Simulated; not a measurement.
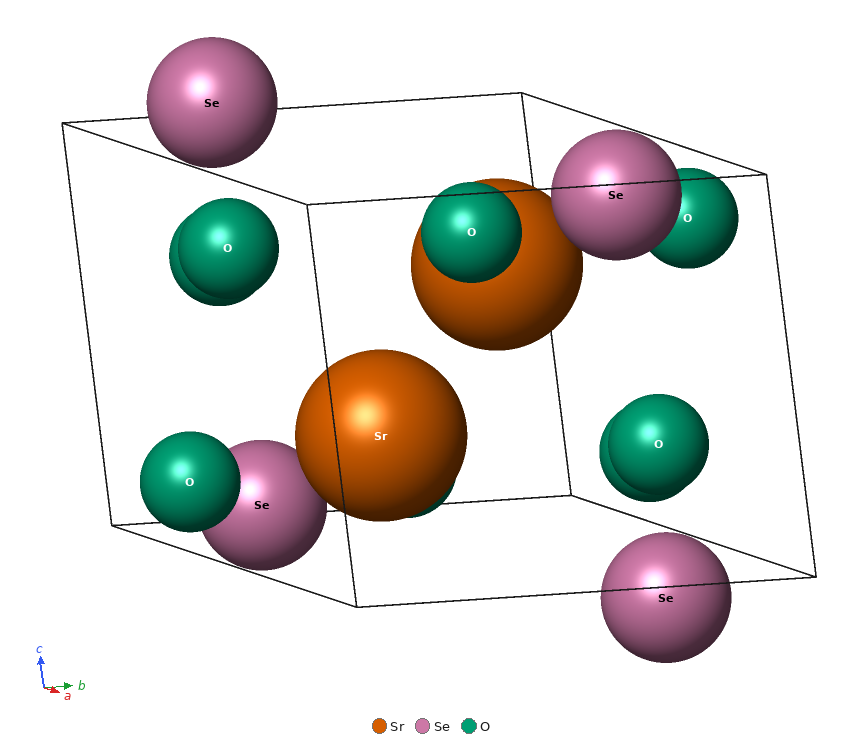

The figure gives a spheres-only picture of the atoms, viewed slightly off an axis. The edges of the simulation cell are marked.

```yaml
crystal:
  lattice:
    - [6.55054, 0.00000, 0.00000]
    - [0.00000, 5.45852, 0.00000]
    - [-1.32965, 0.00000, 4.23798]
  atoms:
    - { symbol: Sr, position: [0.70160, 0.25000, 0.34730] }
    - { symbol: Sr, position: [0.29840, 0.75000, 0.65270] }
    - { symbol: Se, position: [0.15660, 0.25000, 0.06390] }
    - { symbol: Se, position: [0.84340, 0.75000, 0.93610] }
    - { symbol: O, position: [0.10810, 0.25000, 0.67350] }
    - { symbol: O, position: [0.89190, 0.75000, 0.32650] }
    - { symbol: O, position: [0.32870, 0.48550, 0.17430] }
    - { symbol: O, position: [0.67130, 0.98550, 0.82570] }
    - { symbol: O, position: [0.67130, 0.51450, 0.82570] }
    - { symbol: O, position: [0.32870, 0.01450, 0.17430] }
```

Setup: DFT, PAW plane waves, r2SCAN; E_cut = 500 eV, a 4×5×6 mesh of k-points, Fermi-Dirac smearing of 0.026 eV, no spin polarisation.

What charge does Bader's analysis assign to each element?

Answer. Sr +1.69 e; Se +2.05 e; O -1.25 e.

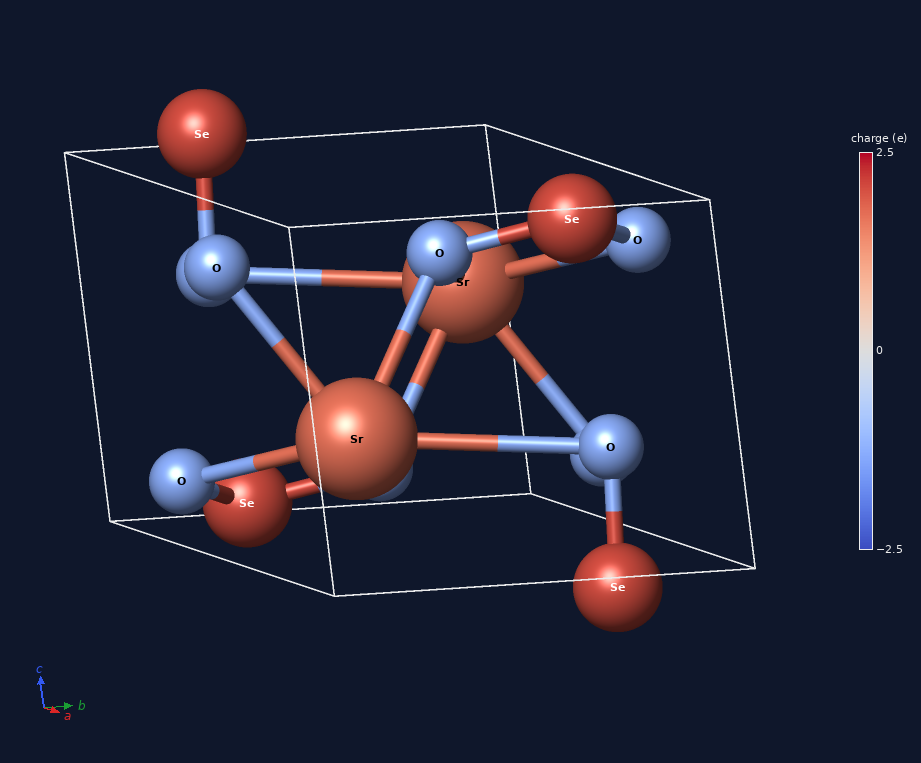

The atoms coloured by those charges.

Shown is a measured structure from the Crystallography Open Database, scaled to 99.1 % of the listed volume, as it stood before any relaxation. It was run through an electronic-structure code as a DFT input.

At this level of theory the cell isn't at rest (forces up to 1.0 eV/Å), so its distances can differ from those at equilibrium, the more so the softer the solid.

The run behind this (10 atoms in its input) took 91 s on one thread (processor not recorded). The program was a development build.
